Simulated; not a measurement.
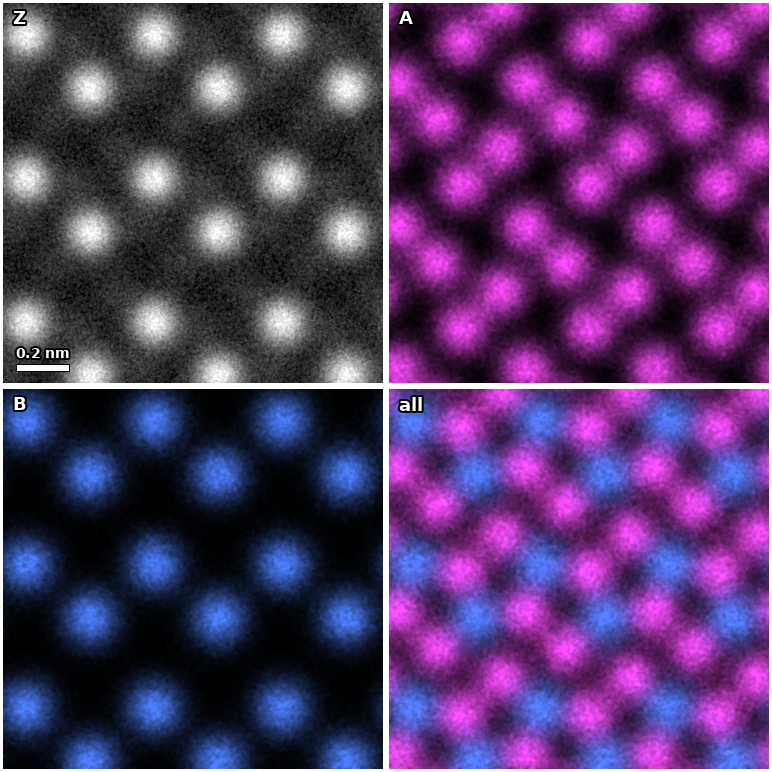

P2W (Cmc2_1, No. 36) along [100]. Panel Z: The image is simulated as a sum over atoms of Z^1.7, blurred by a 1.30 Å probe (no channelling). The probe carries 25 % of its weight in a tail 2.5 times as wide. The display is stretched by a gamma of 0.65; percentages refer to the linear signal. Shot noise was added. The other panels are simulated element maps (the number of atoms of one element along the beam, blurred by 1.7 Å, with counting noise; each on its own scale, no channelling); the last overlays them. Model: the geometry relaxed with DFT PBE, scalar-relativistic, plane waves, PAW.

```
P W
1.0
     3.18673    0.00000    0.00000
     0.00000   11.21310    0.00000
     0.00000    0.00000    5.00515
P W
8 4
Direct
  0.50000 0.93039 0.11719
  0.00000 0.56961 0.61719
  0.50000 0.79821 0.79998
  0.00000 0.70179 0.29998
  0.00000 0.43039 0.11719
  0.50000 0.06961 0.61719
  0.00000 0.29821 0.79998
  0.50000 0.20179 0.29998
  0.50000 0.59327 0.99983
  0.00000 0.90673 0.49983
  0.00000 0.09327 0.99983
  0.50000 0.40673 0.49983
```

> Which element does each lettered map show?

A: P, B: W. The projected cell (5.01 × 5.61 Å, 90°) holds 6 columns: 4 of P and 2 of W. No column is shared by two of the mapped elements.

Time and hardware: a run of the PBE cell relaxation behind this (6 atoms in its input) took 4.5 min on one thread of Arm Neoverse V2. Command: `dft run input.yaml --threads 1 --pin off --max-ram 2560MiB --backend cpu --events-out ev --progress --plain --runs-dir out`. The host was shared, and the program was a development build.
